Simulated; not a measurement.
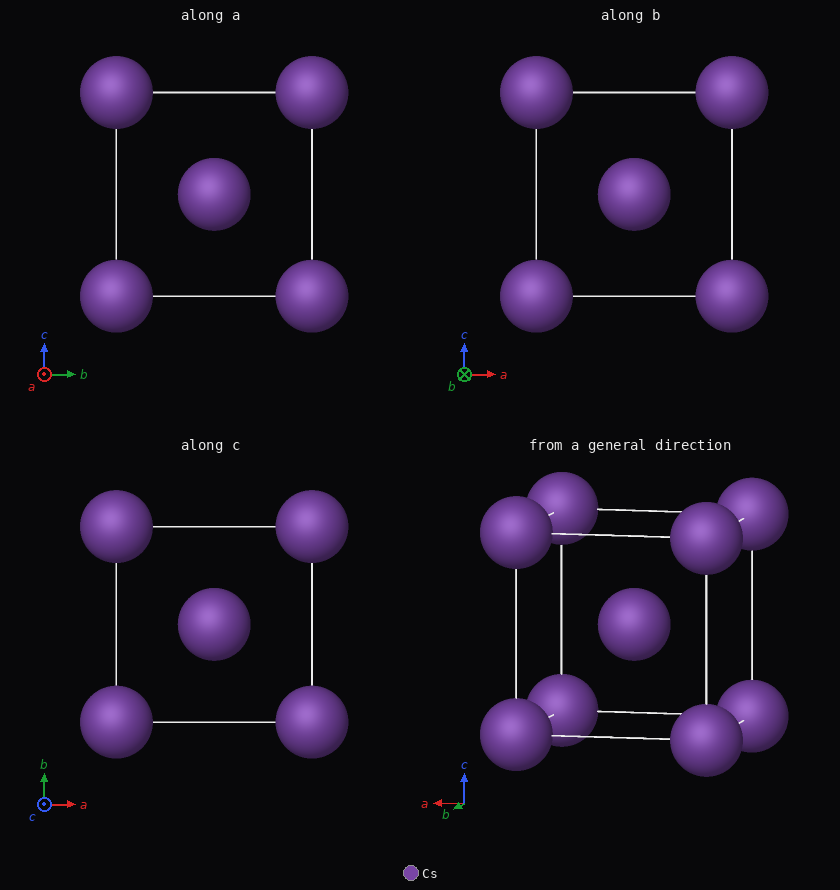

Crystal structure, spheres-only style, seen along the a axis, along the b axis, along the c axis and from a general direction. The edges of the conventional unit cell are marked.

The box has a = 5.80 Å, b = 5.80 Å, c = 6.04 Å, α = 90.00°, β = 90.00°, γ = 90.00°.

How many atoms does the box hold, once sharing is allowed for?

Answer. 2 (caesium), counting shared atoms by their share.

What kind of lattice is this?

Answer. Body-centred tetragonal.

Give the space group.

Answer. I4/mmm (No. 139), with Cs on 2a.

The structure was taken from a measured structure from the Crystallography Open Database. The cell was then strained or its atoms displaced on purpose. It was run through an electronic-structure code as a DFT input.

The PBE single point behind this took 12 s of wall time on one thread of Arm Neoverse V1, with a peak memory of 0.43 GiB. The host was shared, and the program was a development build.
